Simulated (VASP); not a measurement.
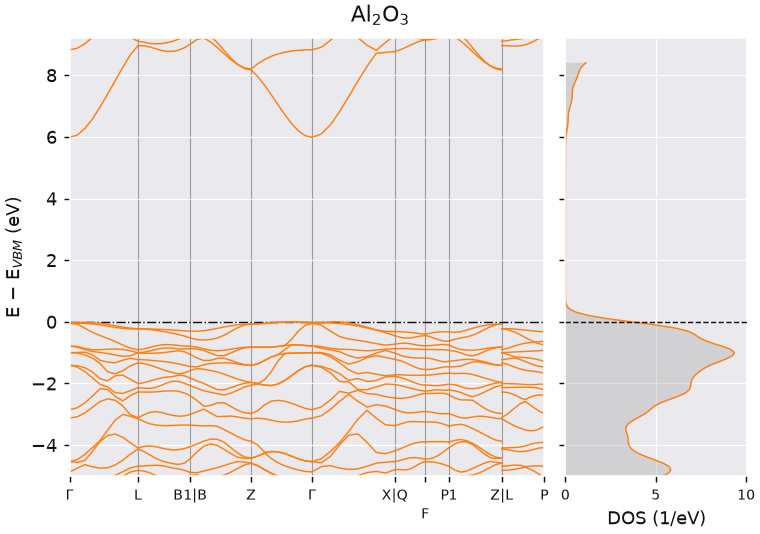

Band structure and density of states. Energies are counted from the top of the valence band. The DOS curve is built from the levels of the k mesh with Gaussians 0.55 eV wide, which also blur the band edges; ripples of that width can come from the mesh.

Question: What lattice type does the k path imply?

Answer: A rhombohedral lattice: the path Γ–L–B1|B–Z–Γ–X|Q–F–P1–Z|L–P runs through the special points of its Brillouin zone.

The material is Al2O3, space group R-3, 10 atoms in the primitive cell; a = 4.798 Å, c = 13.388 Å (hexagonal axes).

Method: LDA, VASP PAW LDA potentials, release 64 (Al, O), no spin polarisation, no spin-orbit coupling, 7×7×7 k mesh, 520 eV cutoff, Fermi-Dirac smearing of 0.05 eV (VASP 6.6.1).

Question: Metal, semiconductor or insulator, and what is the gap?

Answer: An insulator. The gap along this path is 5.98 eV, from the valence-band top between Γ and X to the conduction-band bottom at Γ; the smallest direct gap, at Γ, is only slightly larger at 6.01 eV. At Γ the top valence band lies only 0.02 eV lower.

Question: Where is the tallest peak of the filled states in the window?

Answer: Within the window shown, the tallest peak of the filled states lies 1.0 eV under the valence-band top, at about 9.3 states per eV and cell.

LDA, GGA and most meta-GGA functionals understate gaps. The usual form of Al2O3 is corundum. In reduced coordinates of the cell that was run, L is (0.5, 0, 0), B1 is (0.5, 0.231, −0.231), B is (0.769, 0.5, 0.231), Z is (0.5, 0.5, 0.5), X is (0.365, 0, −0.365), Q is (0.635, 0.365, 0), F is (0.5, 0.5, 0), P1 is (0.635, 0.635, 0.231) and P is (0.769, 0.365, 0.365).

Time and hardware: the LDA band structure behind this (10 atoms in its input) took 3.2 min on one MPI rank of Intel Xeon 6975P-C (Granite Rapids). Launch command: `mpirun -np 1 vasp_std > vasp.out`. The host was shared, so the time is rough.
